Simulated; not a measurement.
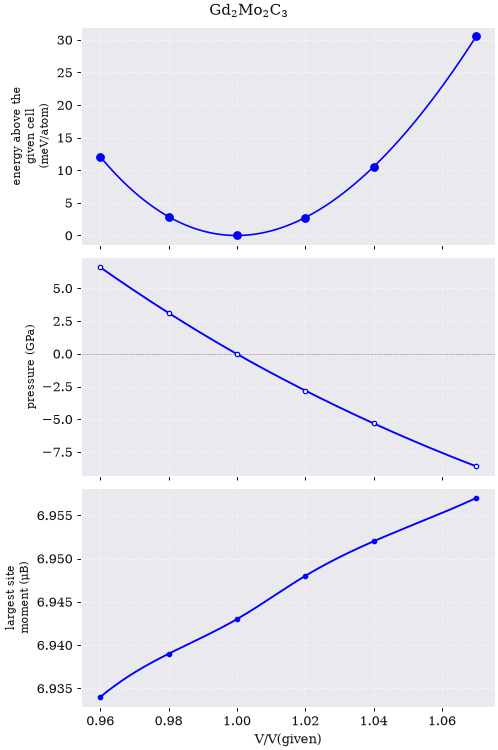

Calculation: plane-wave density functional theory, PAW datasets, Gaussian smearing 0.05 eV: equation of state, the given cell scaled in volume with shape and atoms relaxed at each volume (as far as symmetry leaves them free); third-order Birch-Murnaghan fit. Level: PBE+U, collinear spin. Hubbard U_eff: Gd 6 eV. The state reached is ferromagnetic.

- PAW set: soft_2
- wave cutoff: 420 eV
- k mesh: 8×8×6
- symmetry use: detected

Cell as given: a = 6.196 Å, b = 6.196 Å, c = 5.785 Å, α = 112.55°, β = 112.55°, γ = 31.61°; 7 atoms.

Figure. Energy above the given cell, pressure and largest site moment against V/V(given) for Gd₂Mo₂C₃, space group C2/m (No. 12).

V(given) is 15.25 Å³/atom.

A third-order Birch–Murnaghan fit gives V0 = 15.25 Å³/atom, B0 = 148 GPa and B′ = 4.6. The energy above the given cell is 12.09 meV/atom at V/V(given) 0.96 and 30.52 meV/atom at 1.07; the lowest computed point is at V/V(given) 1.00 (0.00 meV/atom). The pressure falls from 6.6 GPa at V/V(given) 0.96 to −8.6 GPa at 1.07, and changes sign near 1.00. The largest site moment rises from 6.934 μB at V/V(given) 0.96 to 6.957 μB at 1.07. The solid is metallic at every point.

Keep in mind: filled bands differ between k-points; not tested for a lower state; state of the open shells carried from another run.

Input of one of the runs behind the figure:
```
crystal:
  lattice:
    - [6.0013346224, -1.698768781, -0.0205347454]
    - [6.0013346224, 1.698768781, -0.0205347454]
    - [-2.3026120927, 0.0, 5.3492015581]
  atoms:
    - { symbol: Gd, position: [0.3913676235, 0.3913676235, 0.1798239026], spin: 7.64 }
    - { symbol: Gd, position: [0.6086323765, 0.6086323765, 0.8201760974], spin: 7.64 }
    - { symbol: Mo, position: [0.1585233366, 0.1585233366, 0.3243334197] }
    - { symbol: Mo, position: [0.8414766634, 0.8414766634, 0.6756665803] }
    - { symbol: C, position: [0.2496322319, 0.2496322319, 0.7296116842] }
    - { symbol: C, position: [0.7503677681, 0.7503677681, 0.2703883158] }
    - { symbol: C, position: [0.0, 0.0, 0.0] }
basis:
  ecutwfc: 420
  ecutrho_ratio: 4
kpoints:
  mp_grid: { grid: [8, 8, 6] }
hamiltonian:
  xc: pbe
  hubbard:
    sites:
      - { species: Gd, l: f, u_eff: 6.0, starting_ns: start.occupation_matrices }
    ns_hold: { iters: 6 }
scf:
  occupations: { method: gaussian, width: 0.05 }
  lower_state_search: "off"
output:
  forces: true
  stress: true
  eigenvalues: true
  populations: true
magnetization:
  spin_polarized: true
relax:
  f_tol: 0.01
  max_steps: 40
  cell: { stress_tol: 0.1, fix: [volume] }
```

Command:
```bash
dft run input.yaml --threads 4 --pin off --max-ram 8192MiB --backend cpu --events-out ev --progress --plain --runs-dir out
```

Run times: 6 of the runs behind this (inputs of 7 atoms) took 2.6 to 4.1 min of wall time each (median 3.7 min), on 4 threads of Arm Neoverse V1. The hosts were shared with other jobs. The program was a development build.
